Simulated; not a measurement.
## Run report: ZnSe, single-point calculation

System: ZnSe (4 atoms in the cell).
Method: DFT PBE, scalar-relativistic, plane waves, PAW, no spin polarisation.

The structure comes from a database or a generator, so it may or may not be a known phase. Figures and captions count atoms from 1; the log counts them from 0 in places.

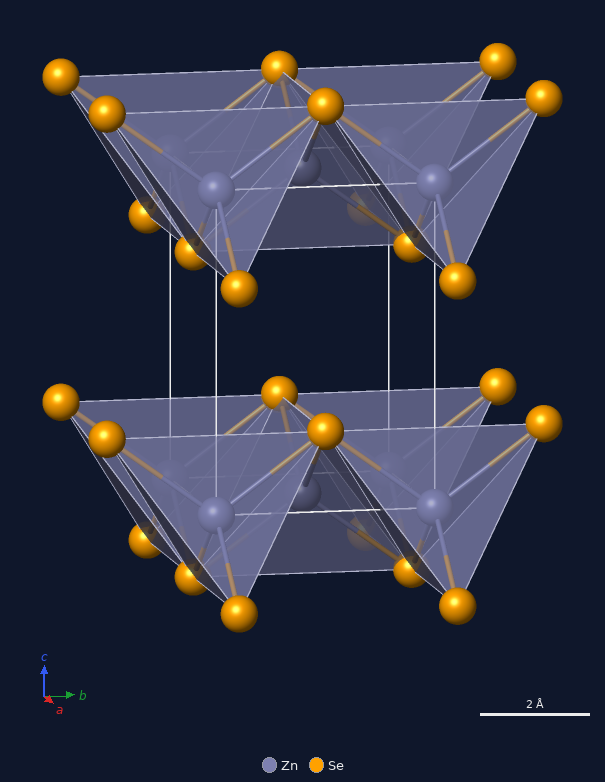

**Figure 1.** The structure as given in the input (polyhedral view of the cell of the calculation, seen slightly off an axis; polyhedra are completed across the faces of the cell). An atom can appear more than once, as a periodic image.

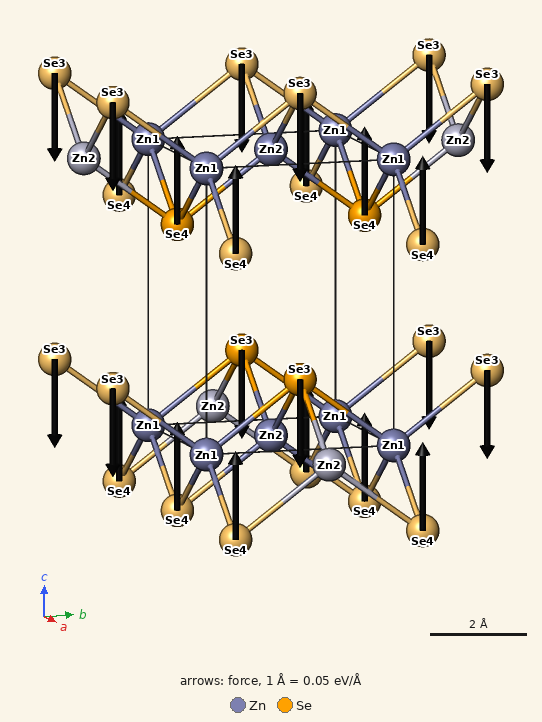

**Figure 2.** Forces on the atoms as black arrows (ball-and-stick view of the cell of the calculation, seen slightly off an axis; neighbours outside the cell are drawn fainter; atoms are numbered from 1 in the order of the input). The largest act on Se3, Se4 (0.09 eV/Å). The geometry is not a stationary point of this energy.

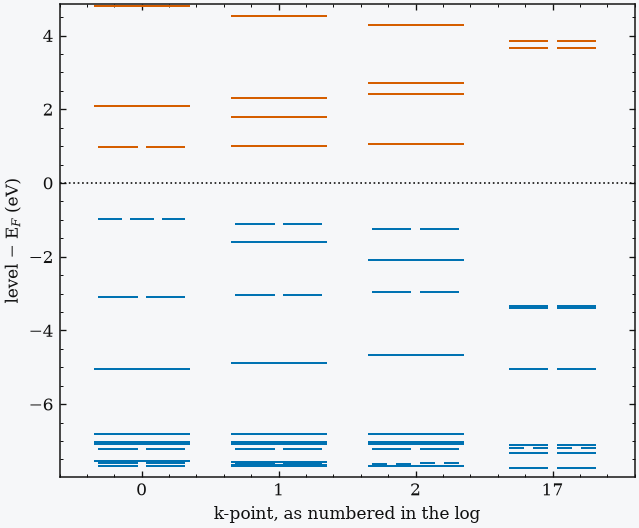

**Figure 3.** Kohn–Sham levels near the Fermi level (dotted) at the few k-points that the log prints; levels within 0.02 eV of each other stand side by side. Among these points the highest filled and lowest empty levels are 1.94 eV apart, which is the gap on the mesh.

The input and output of the run follow.

Input file
```yaml
crystal:
  lattice:
    - [4.10770178, 0.0, 0.0]
    - [0.0, 4.10770178, 0.0]
    - [0.0, 0.0, 6.07035017]
  atoms:
    - { symbol: Zn, position: [0.0, 0.0, 0.0] }
    - { symbol: Zn, position: [0.5, 0.5, 0.0] }
    - { symbol: Se, position: [0.0, 0.5, 0.24628] }
    - { symbol: Se, position: [0.5, 0.0, 0.75372] }
basis:
  ecutwfc: 420
kpoints:
  mp_grid: { grid: [4, 4, 4] }
hamiltonian:
  xc: pbe
scf:
  occupations: { method: gaussian, width: 0.1 }
  lower_state_search: "off"
output:
  forces: true
  stress: true
  eigenvalues: true
```

Command:
```bash
dft run input.yaml --threads 1 --pin off --max-ram 2560MiB --backend cpu --events-out ev --progress --plain --runs-dir out
```

Log
```
Engine: dft, aarch64-unknown-linux-gnu
Pseudopotentials: kind: paw
Pseudopotential: Zn, paw, valence charge 12, recommended cutoff 420 eV (normal), Zn.paw
Pseudopotential: Se, paw, valence charge 16, recommended cutoff 420 eV (normal), Se.paw
Functional definition: PBE
  parameter kappa = 0.804
  parameter beta = 0.06672455060314922
  exchange = pbe_x(kappa = kappa, mu = beta*pi^2/3)
  correlation = pbe_c(beta = beta)
Crystal: 4 atoms, lattice volume = 102.426 Å³
Basis set: ecut = 420 eV, 1989 PW (Γ), exchange–correlation on 60×60×90 points (8 copies of the dense FFT grid, shifted against one another)
Bands: 34, of which v1, the nominal top of the filled ones, is band 28 counted from 1 (27 counted from 0)
Symmetry: 16 space group operations
Space group: P4/nmm (ITA 129), of the structure as read, at distance tolerance 4.7e-5 Å
k-points: 18 of 64
Non-local potential: Zn, projectors of the file, l = 0: 2, l = 1: 2, l = 2: 3, l = 3: 1
Non-local potential: Se, projectors of the file, l = 0: 2, l = 1: 2, l = 2: 3, l = 3: 1
PAW form: soft (Blöchl's): semilocal exchange-correlation on the pseudo side does not see the compensation charge
PAW one-centre angular grid: Zn, 590 points (default); XC on 64 Gauss nodes
PAW one-centre angular grid: Se, 590 points (default); XC on 64 Gauss nodes
Initial density: superposition of atomic densities (neutral atoms: chi_scale 0, normalization atom), corrected by the library's trained network
Initial wavefunctions: pseudopotential atomic-orbital guess
Functional: x = pbe(κ = 0.804, μ = 0.2195149727645171), c = pbe(β = 0.06672455060314922)
SCF iter   1: F=—  HF=-17578.391921 eV  |F-HF|=—  |Δ(HF+E_count)|=         —  Δρ=1.93e-3  dr2=1.21e-2  ethr=1.77e-3  ⟨swp⟩=5.8  Hψ=2581  notcnv=0
preconditioner: auto → Resta (q_TF=auto, 2.467 Å⁻¹)  ε∞=5.2  [insulator: Δε(μ)=1.966 eV  Ē_g=10.789 eV  σ=0.100 eV  W_gap=1.00  n_scr=28 (ndim 8)  ℏωp=22.0 eV  f_vac=0.223  D(μ)=0.00/eV (n_scr^D=0)  ε∞_Penn≈5.2]
SCF iter   2: F=—  HF=-17578.390146 eV  |F-HF|=—  |Δ(HF+E_count)|=   1.77e-3  Δρ=8.23e-4  dr2=1.40e-3  ethr=2.17e-5  ⟨swp⟩=1.8  Hψ=804  notcnv=0
SCF iter   3: F=—  HF=-17578.390019 eV  |F-HF|=—  |Δ(HF+E_count)|=   1.27e-4  Δρ=2.84e-4  dr2=2.52e-4  ethr=2.49e-6  ⟨swp⟩=2.5  Hψ=1068  notcnv=0
automatic band count: iteration 3 solves 33 bands in place of 34: the levels show a gap, and the empty bands left out lie too high to hold charge; the band table lists the bands solved (type scf.n_extra_bands for more)
SCF iter   4: F=—  HF=-17578.390008 eV  |F-HF|=—  |Δ(HF+E_count)|=   1.08e-5  Δρ=1.79e-4  dr2=4.96e-5  ethr=4.50e-7  ⟨swp⟩=2.0  Hψ=867  notcnv=0
SCF iter   5: F=—  HF=-17578.390041 eV  |F-HF|=—  |Δ(HF+E_count)|=   3.22e-5  Δρ=1.07e-4  dr2=1.16e-5  ethr=8.85e-8  ⟨swp⟩=2.0  Hψ=872  notcnv=0
SCF iter   6: F=—  HF=-17578.390044 eV  |F-HF|=—  |Δ(HF+E_count)|=   3.33e-6  Δρ=4.31e-5  dr2=1.82e-6  ethr=2.07e-8  ⟨swp⟩=2.0  Hψ=880  notcnv=0
SCF iter   7: F=—  HF=-17578.390046 eV  |F-HF|=—  |Δ(HF+E_count)|=   2.45e-6  Δρ=9.21e-6  dr2=2.43e-7  ethr=3.26e-9  ⟨swp⟩=2.0  Hψ=903  notcnv=0
SCF iter   8: F=-17578.390046 eV  HF=-17578.390046 eV  |F-HF|=1.27e-10  |Δ(HF+E_count)|=   4.99e-8  Δρ=1.82e-6  dr2=8.85e-9  ethr=1.79e-10  ⟨swp⟩=7.7  Hψ=2665  notcnv=0
SCF 1 converged in 8 iterations: F = -17578.390046 eV  dr2 = 8.85e-9
  greatest PAW one-centre occupation: 1.000 electrons in one spin orbital (limit 2), on the Se atom at site 3 (counted from 0), in its partial waves of l = 2
SCF converged after 8 iterations
Free energy (F): -17578.390046 eV
Harris-Foulkes:  -17578.390046 eV  (|F-HF|=1.27e-10)
Internal energy: -17578.390046 eV  (E = F + TS)
E sigma→0 (E₀):  -17578.390046 eV
Fermi energy:    6.210497 eV
--- Per-component energies (eV) ---
  E_band       = -841.922849
  E_kinetic    = 497.603903
  E_local      = -9973.024393  (includes V_loc(G=0)·N_el)
  E_nonlocal   = 38.645394
  E_hartree    = 4626.482777
  E_xc         = -481.599931
  E_vxc        = -298.635247  (∫ρ·V_xc dr)
  E_paw        = -7480.389659  (= ΣΔE_a)
  E_vpaw       = -359.476684  (= ΣTr[D̂ρ^β])
  E_aug_tail   = -0.001927  (compensation charges beyond the density's cutoff)
  E_ewald      = -4806.106210
  E_smearing   = -0.000000  (= −TS)
  E_closure    = 0.000000  (closes the sum)
  Σ components = -17578.390046   (vs F -17578.390046, Δ=0.00e0)
--- Forces (eV/Å), atoms counted from 1 ---
  atom   1  Zn     0.00000000     0.00000000     0.00000000
  atom   2  Zn     0.00000000     0.00000000     0.00000000
  atom   3  Se     0.00000000     0.00000000    -0.09419836
  atom   4  Se     0.00000000     0.00000000     0.09419836
  max |Σ_I F_I| component: 0.00e0 eV/Å
--- Stress (GPa, compression-positive) ---
        0.030827       0.000000       0.000000
        0.000000       0.030827       0.000000
        0.000000       0.000000      -0.217607
  P = ⅓ Tr σ = -0.0520 GPa (-0.520 kbar)
--- Band table (eV; the first three rows and the last of 18) ---
  k-point 0: bands = ["-41.4012", "-41.4012", "-41.4011", "-41.4011", "-41.3999", "-41.3998", "-41.3982", "-41.3981", "-41.3946", "-41.3946", "-7.6362", "-6.7172", "-1.4685", "-1.4630", "-1.3853", "-1.3853", "-1.3191", "-0.9978", "-0.9978", "-0.8792", "-0.8129", "-0.6010", "1.1661", "3.1163", "3.1163", "5.2246", "5.2380", "5.2380", "7.1795", "7.1974", "8.2920", "11.0214", "11.1103"]
  k-point 1: bands = ["-41.4012", "-41.4012", "-41.4011", "-41.4011", "-41.3998", "-41.3998", "-41.3982", "-41.3981", "-41.3946", "-41.3946", "-7.5812", "-6.7919", "-1.4685", "-1.4473", "-1.3879", "-1.3879", "-1.3483", "-0.9974", "-0.9974", "-0.8784", "-0.8129", "-0.6010", "1.3397", "3.1828", "3.1828", "4.5996", "5.1046", "5.1046", "7.2254", "8.0101", "8.5236", "10.7468", "11.3754"]
  k-point 2: bands = ["-41.4012", "-41.4012", "-41.4011", "-41.4011", "-41.3998", "-41.3998", "-41.3982", "-41.3981", "-41.3946", "-41.3946", "-7.5141", "-6.8786", "-1.4684", "-1.4067", "-1.4012", "-1.3906", "-1.3906", "-0.9969", "-0.9969", "-0.8777", "-0.8130", "-0.6010", "1.5416", "3.2573", "3.2573", "4.1189", "4.9666", "4.9666", "7.2746", "8.6315", "8.9149", "10.5031", "11.6826"]
  k-point 17: bands = ["-41.4013", "-41.4013", "-41.4011", "-41.4011", "-41.3997", "-41.3997", "-41.3978", "-41.3978", "-41.3947", "-41.3947", "-6.6867", "-6.6867", "-1.5210", "-1.5210", "-1.1079", "-1.1079", "-0.9900", "-0.9900", "-0.9766", "-0.9766", "-0.8948", "-0.8948", "1.1702", "1.1702", "2.8212", "2.8212", "2.8800", "2.8800", "9.8749", "9.8749", "10.0735", "10.0735", "13.3908"]
```

Summary

| quantity | value |
| --- | --- |
| outcome | converged |
| space group (tolerance 0.01 Å) | P4/nmm (129) |
| electrons treated | 56 |
| free energy | −17578.3900 eV |
| Fermi energy | 6.210 eV |
| gap on the k-point mesh | 1.94 eV |
| pressure | −0.05 GPa |
| largest force (length of the vector) | 0.094 eV/Å |
| hardware | 1 thread of Arm Neoverse V1, 24 GiB of memory available, shared host |
| wall time | 4.2 s |
| peak memory | 0.36 GiB |
